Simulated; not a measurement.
System: InF3, space group R-3c (No. 167), 8 atoms in the primitive cell. The cell is scaled at fixed shape and fractional positions. At 14.39 Å³/atom, a = 5.204 Å, c = 14.723 Å (hexagonal axes). Method: PBEsol, all-electron LAPW, no spin polarisation, no spin-orbit coupling, 6×6×6 k mesh, Fermi-Dirac smearing of 0.05 eV.

At 0.3 GPa the lowest conduction levels at the points plotted lie 4.16 eV (Γ), 6.58 eV (Z), 6.69 eV (F) and 6.77 eV (L) above the valence top at F.

Question: How does each level move from −5.4 GPa to 8.2 GPa?

Answer: Γ rises by 0.83 eV, Z rises by 1.06 eV, F rises by 1.21 eV and L rises by 1.14 eV. Straight lines through the points have slopes of +61 at Γ, +78 at Z, +89 at F and +84 at L (meV per GPa). The points bend away from straight lines by up to 0.05 eV, so these are means over the range. The lowest is the one at Γ, over the whole range, so among these points the gap stays indirect.

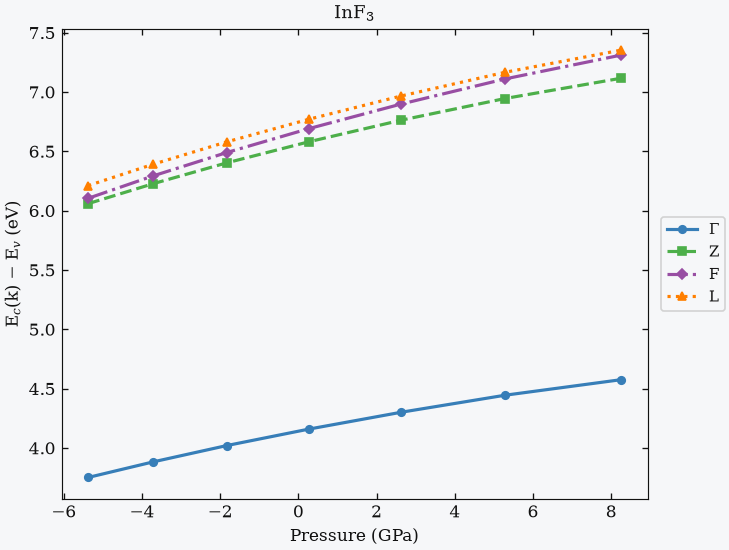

Lowest conduction level at each named k point, counted from the valence-band top at F. In reduced coordinates of the cell that was run, Z is (0.5, 0.5, 0.5), F is (0.5, 0.5, 0) and L is (0.5, 0, 0).

| pressure | Γ (eV) | Z (eV) | F (eV) | L (eV) | volume (Å³/atom) |
| --- | --- | --- | --- | --- | --- |
| −5.4 GPa | 3.75 | 6.06 | 6.10 | 6.21 | 15.25 |
| −3.7 GPa | 3.88 | 6.23 | 6.29 | 6.39 | 14.96 |
| −1.8 GPa | 4.02 | 6.40 | 6.49 | 6.58 | 14.68 |
| 0.3 GPa | 4.16 | 6.58 | 6.69 | 6.77 | 14.39 |
| 2.6 GPa | 4.30 | 6.76 | 6.90 | 6.97 | 14.10 |
| 5.3 GPa | 4.44 | 6.95 | 7.11 | 7.17 | 13.81 |
| 8.2 GPa | 4.58 | 7.12 | 7.31 | 7.35 | 13.53 |

LDA, GGA and most meta-GGA functionals understate gaps. The cell comes from a database of computed structures, and whether it is the stable form of this composition wasn't checked.

Run times: 7 timed runs behind this (PBEsol single point; inputs of 8 atoms) took 28 to 33 s of wall time each (median 28 s), on 4 threads of Intel Xeon Platinum 8259CL (Skylake/Cascade Lake). Launch command: `dft run input.yaml --threads 4 --pin off --max-ram 12288MiB --backend cpu --events-out ev --progress --plain --runs-dir out`. The hosts were shared, and the program was a development build.
